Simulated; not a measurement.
# Calculations on GeS

## 1. Relaxation

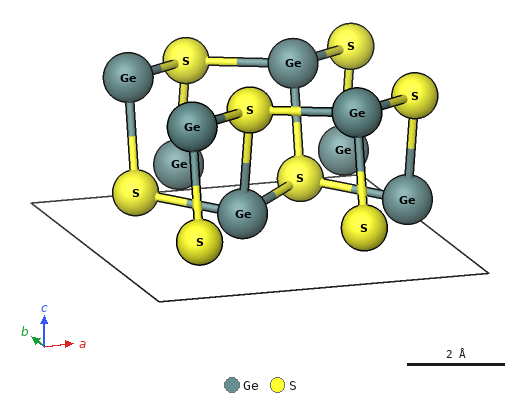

Starting structure of a slab of composition GeS. A ball-and-stick model of the 2 × 2 repeat of the cell, outlined in the plane, without the vacuum, seen slightly off an axis.

Case: biaxial strain -0.020, atoms relaxed.

Level of theory: DFT PBE+D3(BJ), scalar-relativistic, plane waves, PAW.

Input file:
```yaml
crystal:
  lattice:
    - [3.6150725464, 0.0, 0.0]
    - [0.0, 4.1937906172, 0.0]
    - [0.0, 0.0, 31.3507275191]
  atoms:
    - { symbol: Ge, position: [0.75, 0.6276891923, 0.459266343] }
    - { symbol: S, position: [0.25, 0.0123526691, 0.4655524601] }
    - { symbol: S, position: [0.75, 0.5123526691, 0.5344475399] }
    - { symbol: Ge, position: [0.25, 0.1276891923, 0.540733657] }
  periodic: [true, true, false]
basis:
  ecutwfc: 420
kpoints:
  mp_grid: { grid: [8, 6, 1] }
  band_path:
    path:
      - [0, 0, 0]
      - [0.5, 0, 0]
      - [0.5, 0.5, 0]
      - [0, 0.5, 0]
      - [0, 0, 0]
      - [0.5, 0.5, 0]
    npoints: 8
hamiltonian:
  xc: pbe
  dispersion: d3bj
scf:
  occupations: { method: gaussian, width: 0.02 }
output:
  forces: true
  stress: true
  eigenvalues: true
relax:
  adjacent_minimum: "off"
  f_tol: 0.01
  max_steps: 40
```

Command:
```bash
dft run input.yaml --threads 2 --pin off --max-ram 5120MiB --backend cpu --events-out ev --progress --plain --runs-dir out
```

Question: Where does the relaxation end?

Answer: Over 2 accepted moves (3 points after the start) the energy falls by 11.3 meV per cell of the calculation. Largest force component: 0.2 eV/Å at the start, 0.0097 eV/Å at the end. 1 step only repeated the SCF at the same geometry. The largest moves relative to the layer's centre, 0.035 Å, are those of Ge1 and Ge4. Ge1 goes at 24° to the normal (−c side). By element the largest moves are Ge 0.035 Å, S 0.017 Å. The cell stays as it was. Near-neighbour distances that change, for instance: Ge1–S2 2.431 → 2.453 Å, Ge1–S3 2.406 → 2.423 Å.

## 2. Relaxation

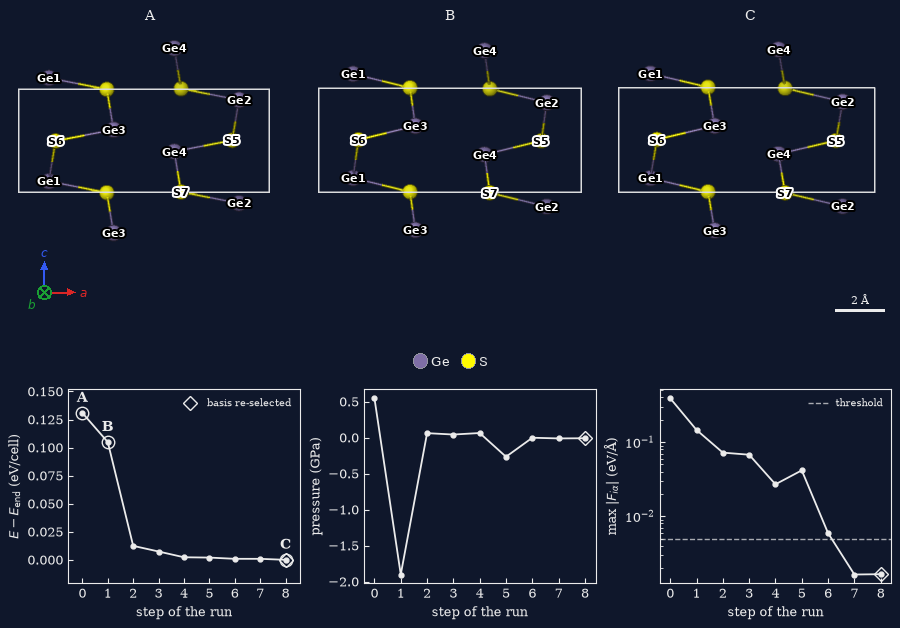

Frames of a relaxation of solid GeS (set up in Pnma), marked on the history of the run. A ball-and-stick model of the cell of the calculation, seen along the b axis.

These are results of DFT PBE+D3(BJ), scalar-relativistic, plane waves, PAW, not measurements. Set-up: plane-wave cutoff 420 eV; k-point mesh 4 × 8 × 6; occupations gaussian; smearing width 0.02 eV; no spin polarisation; cell and atoms relaxed; force threshold 0.005 eV/Å; at most 80 steps.

What happens along the run?

Answer. The largest moves relative to the cell, 0.13 Å, are those of Ge atoms. By element the largest moves are Ge 0.13 Å, S 0.04 Å. Cell: a 10.440 → 10.659 Å (+2.1 %), b 3.650 → 3.682 Å (+0.9 %), c 4.300 → 4.353 Å (+1.2 %). Volume +4.3 %. Among the contacts that change: Ge–S 2.497 → 2.463 Å, Ge–S 2.457 → 2.463 Å. Bond angles that change, for instance: Ge–S–Ge 93.9° → 96.8°, S–Ge–S 93.9° → 96.8°. The space group stays Pnma (No. 62). After 7 accepted moves (8 points after the start) the energy has fallen by 0.131 eV per cell of the calculation. Largest force component: 0.39 eV/Å at the start, 0.0017 eV/Å at the end. Pressure: 0.55 GPa at the start and −0.01 GPa at the end. At 1 point the geometry stayed and the basis and grid were re-selected for the new cell (energy shift of 0.9 meV per cell of the calculation at most each time). From step 0 to 1: Ge atoms move most (0.18 Å), volume +9.5 %, energy −26.0 meV per cell of the calculation. From step 1 to 8: Ge atoms move most (0.08 Å), volume −4.8 %, energy −0.105 eV per cell of the calculation.

```
step  E − E(0), meV/atom  largest force component, eV/Å  pressure, GPa  volume, Å³/atom                      note
   0                0.00                         0.3908           0.55           20.482                          
   1               -3.25                         0.1461          -1.90           22.432                          
   2              -14.80                         0.0721           0.06           21.325                          
   3              -15.43                         0.0676           0.04           21.283                          
   4              -16.07                         0.0270           0.06           21.302                          
   5              -16.11                         0.0416          -0.27           21.405                          
   6              -16.25                         0.0059           0.00           21.348                          
   7              -16.25                         0.0016          -0.01           21.356                          
   8              -16.36                         0.0017          -0.01           21.356  same geometry, new basis
```

## 3. A change

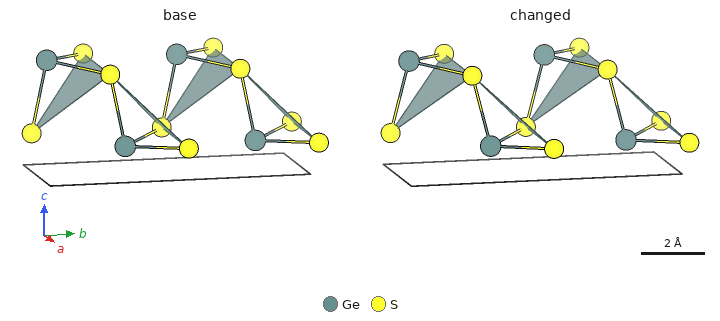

Left: a slab of composition GeS (cut from the Pnma phase). Right: the same structure after one change, at the same scale. Style: polyhedral. Shown: the 1 × 2 repeat of the cell, outlined in the plane, without the vacuum, slightly off an axis.

These are results of DFT PBE+D3(BJ), scalar-relativistic, plane waves, PAW, not measurements. (plane-wave cutoff 420 eV; k-point mesh 8 × 6 × 1; occupations gaussian; smearing width 0.02 eV; no spin polarisation)

Question: What distinguishes the right structure from the left one?

Answer: The sheet is strained in its plane (biaxially) by +4.0 %. The atoms are relaxed.

Question: What does the change do?

Answer: In the plane the drawn cell goes a 3.689 → 3.836 Å (+4.0 %), b 8.559 → 8.901 Å (+4.0 %). The largest moves relative to the cell and the layer's centre, 0.050 Å, are those of Ge atoms. By element the largest moves are Ge 0.050 Å, S 0.049 Å. Some distances before and after: Ge–S 2.480 → 2.518 Å, Ge–S 2.408 → 2.395 Å. The space group stays Pmn2_1 (No. 31). The energy rises by 21.6 meV per atom.

Wall times, where recorded: PBE+D3(BJ) relaxation (2 runs, 4 atoms), 51 to 76 s each; PBE+D3(BJ) cell relaxation (2 runs, 4 to 8 atoms), 2 to 2.9 min each. They ran on 2 threads of Arm Neoverse V1. The times give a sense of scale, and aren't a controlled comparison. The hosts were shared, so the times are rough. The program was a development build.
